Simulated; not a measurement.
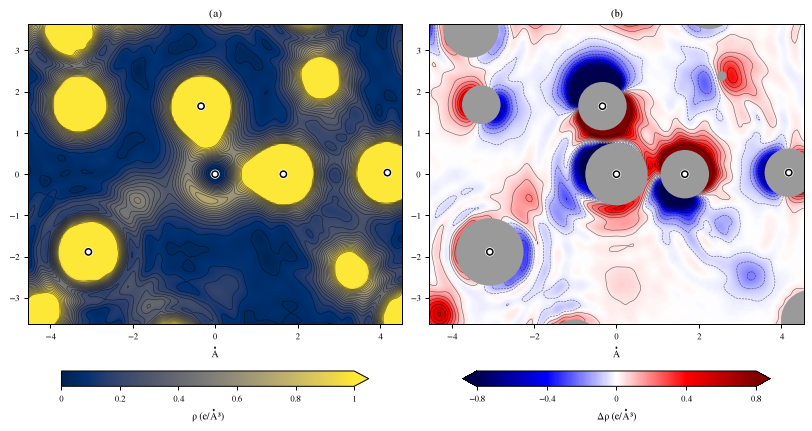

A point defect in Ga2O3, in a 40-site supercell (relaxed): (a) valence pseudo-density and (b) its difference from the perfect crystal, on a plane through the defect site (centre) and two of its neighbours; periodic copies of the defect may show near the edges. Circles mark nuclei; grey discs cover the cores in (b).

Host space group C2/m; k mesh 2×2×1, Gaussian smearing of 0.05 eV; spin-polarised. Periodic copies of the defect are only 6.1 Å apart, so its states may overlap. The defect started at one place with small seeded moments; other sites and spin states weren't tried.

Method: DFT PBE, scalar-relativistic, plane waves, PAW.

> Which defect is it: P on a gallium site, an oxygen vacancy or a gallium vacancy?

P on a gallium site: the site holds an atom whose density differs from that of its host twins. Counted by group (filled d shells left out), the cell holds 2 valence electrons more than the perfect one, and no moment.

Time and hardware: 3 timed runs behind this (inputs of 40 atoms) took 5.2 s to 4 min of wall time each, on 4 threads of Intel Xeon Platinum 8175M (Skylake/Cascade Lake). The machines were shared with other jobs. The program was a development build.
